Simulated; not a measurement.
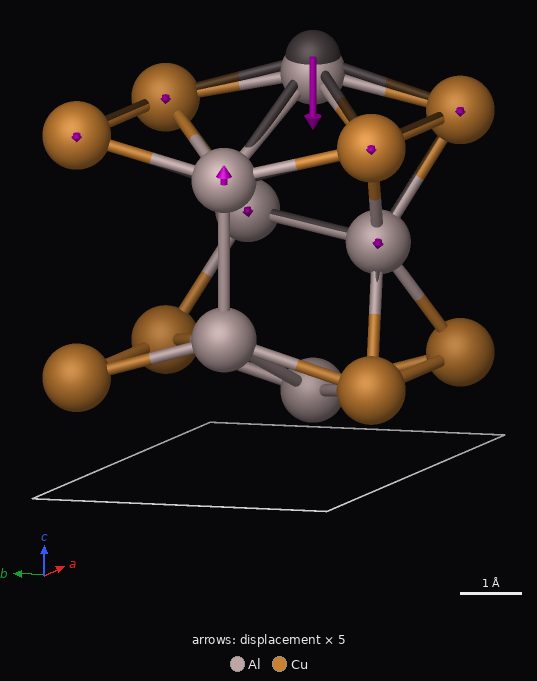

A constrained relaxation of a slab of composition Al$_{3}$Cu$_{2}$ (cut from the I4/mcm phase). The starting structure is drawn faded, the final one solid; purple arrows show the displacements, 5 times their true length.

A ball-and-stick model of the cell of the calculation, outlined in the plane, without the vacuum, seen from a free direction.

Case: clean slab, lower half held. The slab is the (1 1 0) face of Al2Cu. 4 atoms are held fixed.

Theory: DFT PBEsol, scalar-relativistic, plane waves, PAW. (plane-wave cutoff 420 eV; k-point mesh 7 × 7 × 1; occupations gaussian; smearing width 0.1 eV; no spin polarisation; dipole correction; atoms relaxed in a fixed cell; force threshold 0.03 eV/Å; at most 70 steps)

Question: Atoms of which element are displaced furthest, and by how much?

Answer: Aluminium: up to 0.25 Å, against 0.03 Å for copper.

Question: What did the optimiser do to the structure, and how much energy did it gain?

Answer: Over 3 geometry steps the energy falls by 92.6 meV per cell of the calculation. Largest force component left free by the constraints: 0.66 eV/Å at the start, 0.014 eV/Å at the end. The atom that moves furthest is an Al atom (0.25 Å along the normal (−c)). By element the largest moves are Al 0.25 Å, Cu 0.03 Å. The cell stays as it was. Among the contacts that change: Al–Al 2.862 → 2.703 Å, Al–Al 2.701 → 2.768 Å, Al–Cu 2.557 → 2.499 Å, Al–Cu 2.557 → 2.529 Å. Bond angles that change, for instance: Al–Al–Al 115.0° → 126.5°, Cu–Al–Cu 145.0° → 154.7°, Al–Al–Cu 103.7° → 109.4°.

Run time: a run of the PBEsol relaxation behind this (10 atoms in its input) needed 4.1 min on one thread of AMD EPYC 7R43 (Zen 3), with a peak memory of 0.8 GiB. Command: `dft run input.yaml --threads 1 --pin off --max-ram 2560MiB --backend cpu --events-out ev --progress --plain --runs-dir out`. The host was shared with other jobs. The program was a development build.
